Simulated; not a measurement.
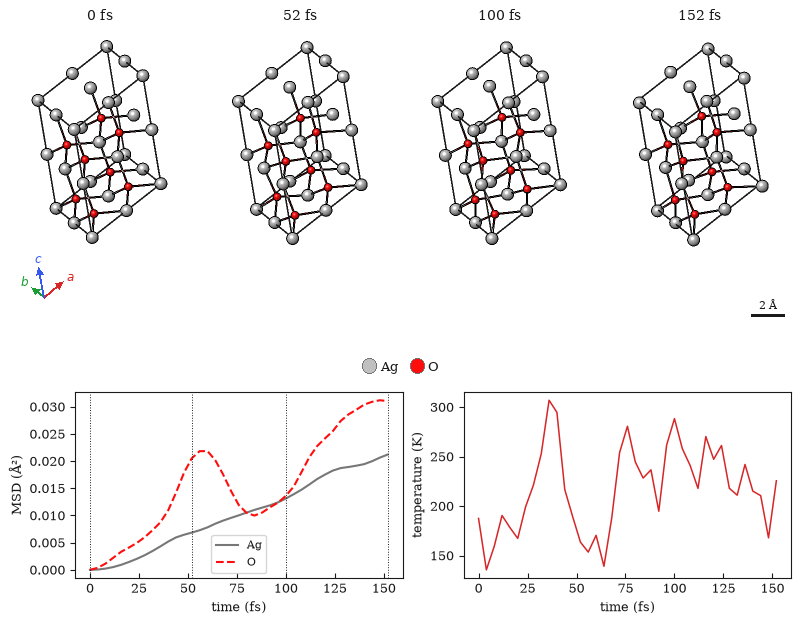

A Born-Oppenheimer molecular dynamics run of a 16-atom cell of AgO (set up in F-43m), 152 fs long. Frames and the history of the run. The picture is a ball-and-stick view of the reduced simulation cell, seen slightly off an axis. Bonds to atoms that aren't drawn are left out. Lengths and directions refer to the drawn axes.

All numbers below come from DFT PBEsol, scalar-relativistic, plane waves, PAW. Settings: plane-wave cutoff 420 eV; k-point mesh 2 × 2 × 2; Fermi-Dirac smearing 0.05 eV; Langevin thermostat (NVT); set temperature 200 K; time step 4 fs; friction 0.05 per fs.

Input
```yaml
crystal:
  lattice:
    - [4.816, -4.816, 0.0]
    - [4.816, 0.0, 4.816]
    - [0.0, -4.816, 4.816]
  atoms:
    - { symbol: Ag, position: [0.5, 0.0, 0.0] }
    - { symbol: Ag, position: [0.5, 0.0, 0.5] }
    - { symbol: Ag, position: [0.5, 0.5, 0.0] }
    - { symbol: Ag, position: [0.5, 0.5, 0.5] }
    - { symbol: Ag, position: [0.0, 0.0, 0.0] }
    - { symbol: Ag, position: [0.0, 0.0, 0.5] }
    - { symbol: Ag, position: [0.0, 0.5, 0.0] }
    - { symbol: Ag, position: [0.0, 0.5, 0.5] }
    - { symbol: O, position: [0.125, 0.125, 0.625] }
    - { symbol: O, position: [0.125, 0.125, 0.125] }
    - { symbol: O, position: [0.125, 0.625, 0.625] }
    - { symbol: O, position: [0.125, 0.625, 0.125] }
    - { symbol: O, position: [0.625, 0.125, 0.625] }
    - { symbol: O, position: [0.625, 0.125, 0.125] }
    - { symbol: O, position: [0.625, 0.625, 0.625] }
    - { symbol: O, position: [0.625, 0.625, 0.125] }
basis:
  ecutwfc: 420
kpoints:
  mp_grid: { grid: [2, 2, 2], shift: [0.5, 0.5, 0.5] }
hamiltonian:
  xc: pbesol
scf:
  occupations: { method: fermi_dirac, width: 0.05 }
  lower_state_search: "off"
  convergence: { dr2_threshold: 1.0e-07 }
output:
  forces: true
  stress: true
md:
  timestep: 4.0
  n_steps: 38
  ensemble: nvt_langevin
  temperature: 200.0
  initial_velocities: maxwell_boltzmann
  seed: 75364
  friction: 0.05
```

Command:
```bash
dft run input.yaml --threads 4 --pin off --max-ram 5120MiB --backend cpu --events-out ev --progress --plain --runs-dir out
```

What do the frames and curves show?

Over the second half the temperature averages 236 K (spread ±29 K). The potential energy still changes at the end, so equilibrium isn't shown. The potential energy in the second half lies on average 10.5 meV per atom above the first frame. The mean pressure there is 10.9 GPa. Root-mean-square distances from the starting positions over the second half, with the common drift of all atoms taken out: O 0.14 Å, Ag 0.13 Å. The run lasts only 152 fs, too short to tell vibration from diffusion. The time step of 4 fs is long for the fastest vibrations here (lightest element oxygen).

Limits of the set-up: the k-point mesh may be coarse for a cell with partly filled bands.

Cost: 4 min on 4 threads of Arm Neoverse N1, on a shared host, peak memory 0.93 GiB.
